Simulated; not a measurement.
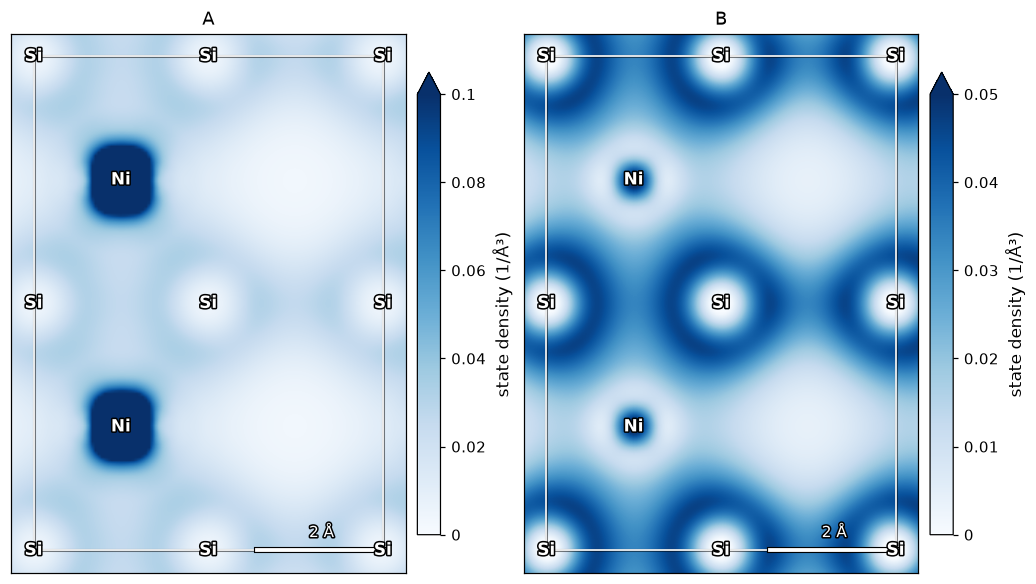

Si₂Ni: densities of the states in two energy windows, on the (101) plane of the conventional cell.

Space group Fm-3m; the calculation finds a residual pressure of about 3 GPa at this fixed cell; spin-polarised.

These are results of an electronic-structure code, DFT PBE, scalar-relativistic, plane waves, PAW, not measurements.

The plotted fields are those of the smooth pseudo-waves, so they aren't physical inside the PAW spheres.

Match the panels to the energy ranges (zero at the Fermi level): −13.9 to −9.2 eV and −9.2 to −4.6 eV.

Panel A: −9.2 to −4.6 eV, the middle third of the occupied valence band, mainly Si 3p (45 %), Ni 3d (35 %) and Si 3s (20 %).
Panel B: −13.9 to −9.2 eV, the lower third of the occupied valence band, mainly Si 3s (55 %), Si 3p (30 %) and Ni 4s (10 %).
The characters are Löwdin shares on a minimal set of atomic orbitals. At the bottom of an sp band the diffuse p orbitals of such a set take a share of s-like charge between the atoms, so the p share there is overstated.

The run took 18 s on 2 threads of Arm Neoverse N1, with other jobs on the host, peak memory 0.42 GiB.
